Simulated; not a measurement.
The coordinates of a crystal:

```xyz
30
Lattice="7.1144 0.0000 0.0000 0.0000 2.9137 0.0000 -3.0850 0.0000 13.4942" Properties=species:S:1:pos:R:3 pbc="T T T"
Al    1.1513    2.1853    0.3757
Al    3.6486    2.1853    1.5214
Al    0.7497    0.7284    2.8707
Al    4.8671    0.7284    4.0160
Al    2.5226    2.1853    5.5632
Al   -0.1499    2.1853    5.3649
Al    4.1792    0.7284    8.1293
Al    1.5068    0.7284    7.9310
Al   -0.8377    2.1853    9.4782
Al    3.2797    2.1853   10.6235
Al    0.3808    0.7284   11.9728
Al    2.8781    0.7284   13.1184
O     2.4274    0.7284    0.0281
O     4.3579    0.7284    2.2640
O     0.0523    0.7284    1.0478
O     1.8742    2.1853    2.1631
O     3.9260    2.1853    4.4510
O    -0.4039    2.1853    3.4653
O     1.4809    0.7284    4.6556
O    -1.1606    0.7284    5.4891
O     3.0676    0.7284    6.6879
O     0.9618    2.1853    6.8062
O     5.1900    2.1853    8.0051
O     2.5485    2.1853    8.8386
O     4.4333    0.7284   10.0289
O     0.1034    0.7284    9.0432
O     2.1552    0.7284   11.3310
O     3.9770    2.1853   12.4464
O    -0.3286    2.1853   11.2302
O     1.6020    2.1853   13.4661
```

Question: Give a crystallographic description of this input.

Answer: Its composition is Al2O3. The space group is P2_1/m (No. 11); the lattice is primitive monoclinic. In the cell are 12 Al, 18 O, which makes 6 formula units. The numbers of neighbours within bonding distance are Al 4 to 6 (mean 5.3) and O 3 to 5 (mean 3.6).

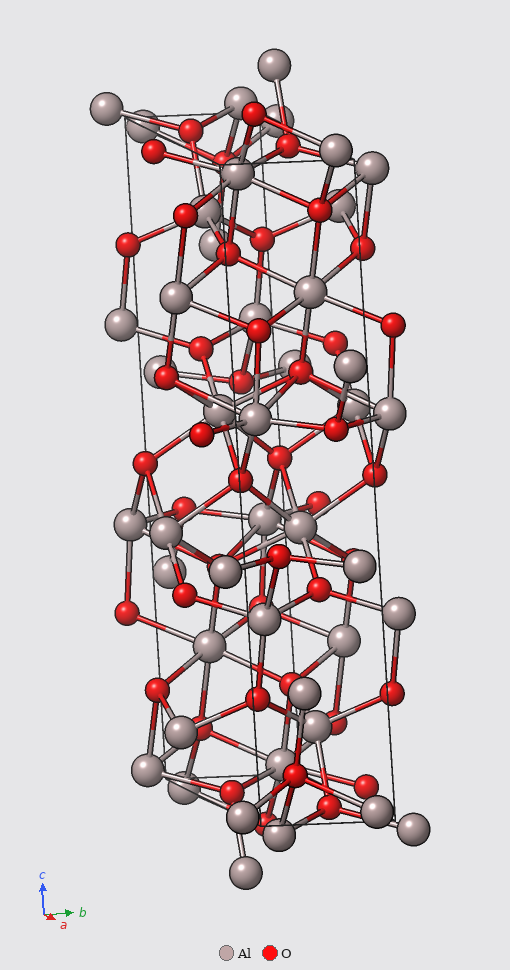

Drawn in the ball-and-stick manner and seen slightly off an axis. One conventional unit cell is framed, with atoms on its boundary repeated. Outside the box, the atoms bonded to those within are drawn.

The structure comes from a structure listed in the Materials Project. Earlier steps of the study may have refined or changed the cell and positions. The program was used for an electronic-structure calculation on it.

A run of the calculation behind this (30 atoms in its input) took 38 s (wall time) on one thread of AMD EPYC 9R45 (Zen 5). The command was `dft run input.yaml --threads 1 --pin off --max-ram 2560MiB --backend cpu --events-out ev --progress --plain --runs-dir out`. The host was shared with other jobs. The program was a development build.
